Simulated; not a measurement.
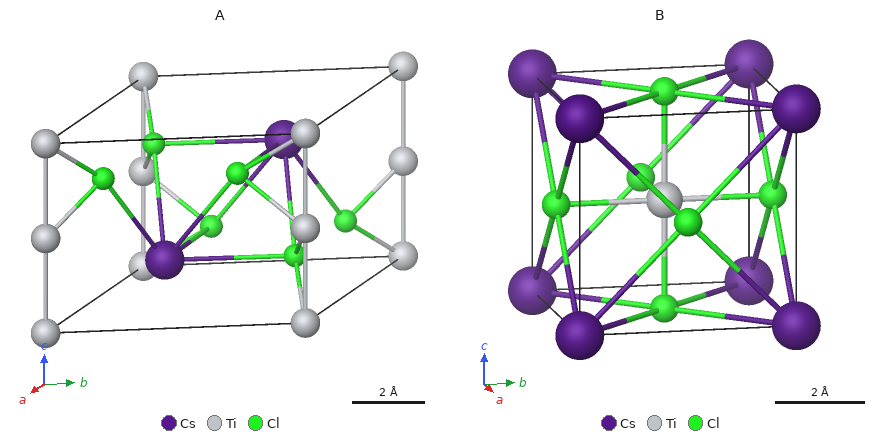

Two structures of CsTiCl3, each relaxed to rest (conventional cells in solid outline, small ones repeated, not to one scale). Method: DFT PBEsol, scalar-relativistic, plane waves, PAW, with collinear spins.

**Describe A and B.**

A: 10 atoms a cell on a primitive hexagonal lattice, P6_3/mmc. B: cubic perovskite, Pm-3m.

**Which has the lower energy, and by how much?**

A is lower, by 88 meV/atom at this level of theory (energies at zero smearing). Volumes: A 26.0, B 25.0 Å³/atom.

One or both may be structure types tried for this composition rather than known phases.

Timing: of two timed runs behind this (PBEsol cell relaxation; inputs of 5 to 10 atoms), the shorter took 44 s of wall time and the longer 6.1 min, on one thread of Arm Neoverse V2. The hosts were shared, and the program was a development build.
